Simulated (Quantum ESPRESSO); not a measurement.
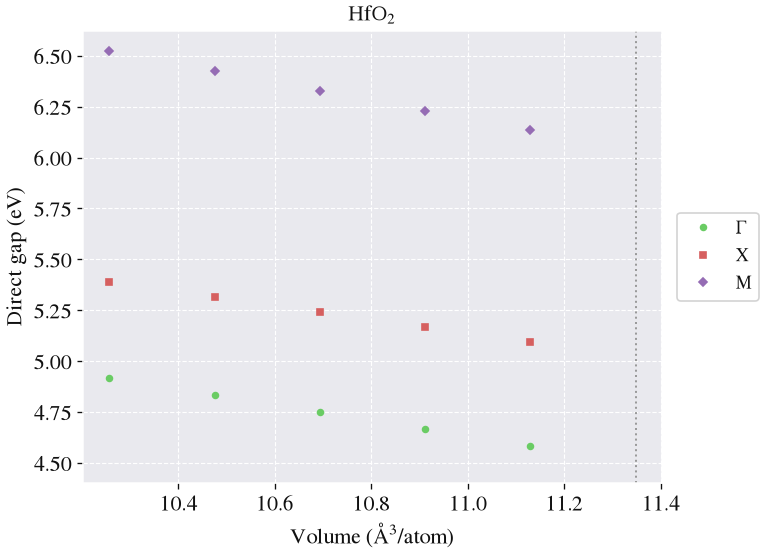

Direct gap at each named k point. One run is left out (dotted line).

System: HfO₂, space group P4_2/nmc, 6 atoms in the cell. The cell is scaled at fixed shape and fractional positions. At 10.91 Å³/atom, a = 3.558 Å, c = 5.172 Å (tetragonal axes). Method: LDA, GBRV 1.5 LDA, no spin polarisation, no spin-orbit coupling, 8×8×5 k mesh, 612 eV cutoff, Fermi-Dirac smearing of 0.05 eV (Quantum ESPRESSO).

```csv
volume,Γ (eV),X (eV),M (eV),pressure (GPa)
10.26 Å³/atom,4.92,5.39,6.52,11.5
10.48 Å³/atom,4.84,5.32,6.42,4.9
10.69 Å³/atom,4.75,5.24,6.33,−1.0
10.91 Å³/atom,4.67,5.17,6.23,−6.3
11.13 Å³/atom,4.59,5.10,6.13,−11.1
```

> Estimate the values at 11.35 Å³/atom.

Fits through the other points against the logarithm of the volume give 4.51 eV at Γ, 5.03 eV at X and 6.04 eV at M (straight lines). The run itself gives 4.50, 5.02 and 6.04 eV, within 0.01 eV of the estimates.

> What are the deformation potentials dE/d ln V?

Straight lines against ln V have slopes of −4.1 eV at Γ, −3.6 eV at X and −4.8 eV at M.

The smallest gap over all k points computed is 4.80, 4.73, 4.66, 4.59, 4.51 and 4.44 eV in turn; it lies up to 0.12 eV under the lowest value plotted. Spin-orbit coupling is left out, which matters for Hf. LDA, GGA and most meta-GGA functionals understate gaps. The usual form of HfO2 is monoclinic. A mesh with an odd division misses points of the zone boundary, where a smaller gap can lie.

Timing: 6 timed runs behind this (LDA single point; inputs of 6 atoms) took 39 to 44 s of wall time each (median 42 s), on 2 MPI ranks of Arm Neoverse V1. Launch command: `OMP_NUM_THREADS=1 mpirun -n 2 pw.x -nk 2 -in pw.in > pw.out`. The hosts were shared with other jobs. Quantum ESPRESSO was version 7.5.
